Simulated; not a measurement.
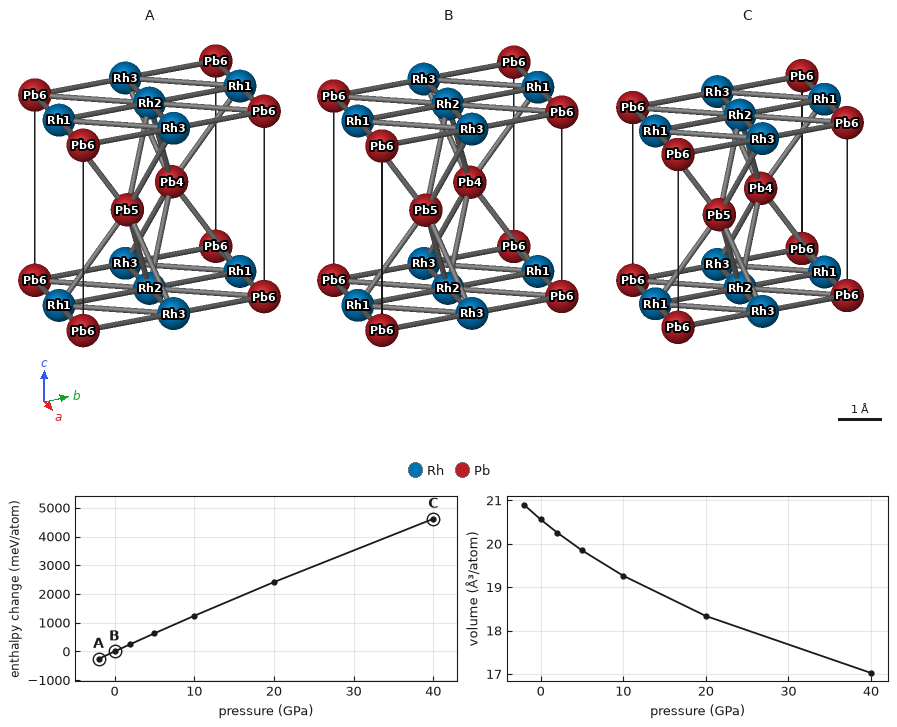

Members of a series of calculations on a crystal of RhPb (set up in P6/mmm), marked on the first curve. The picture is a ball-and-stick view of the cell of the calculation, seen slightly off an axis.

Level of theory: DFT PBEsol, scalar-relativistic, plane waves, PAW. Set-up: plane-wave cutoff 420 eV; occupations gaussian; smearing width 0.1 eV; no spin polarisation. The k-mesh is chosen for each cell (6×6×8, 12×12×8).

### Describe the series.

The structure is relaxed at several pressures. A (pressure −2.0 GPa): enthalpy change −259 meV/atom, volume 20.90 Å³ per atom. B (pressure 0.0 GPa): enthalpy change 0.0 meV/atom, volume 20.56 Å³ per atom. C (pressure 40.0 GPa): enthalpy change 4614 meV/atom, volume 17.03 Å³ per atom. The rest compares A with C. The volume changes by −18.5 %, with a = b 5.693 → 5.321 Å (−6.5 %), c 4.467 → 4.166 Å (−6.7 %). Some distances before and after: Rh–Rh 2.847 → 2.661 Å, Pb–Rh 2.847 → 2.661 Å, Pb–Rh 2.773 → 2.588 Å.

Timing: 7 of the runs behind this (inputs of 6 atoms) took 34 s to 2.3 min of wall time each (median 52 s), on 1 to 2 threads of Arm Neoverse V2. For example: PBEsol cell relaxation, 34 s on 2 threads. The hosts were shared with other jobs. The program was a development build.
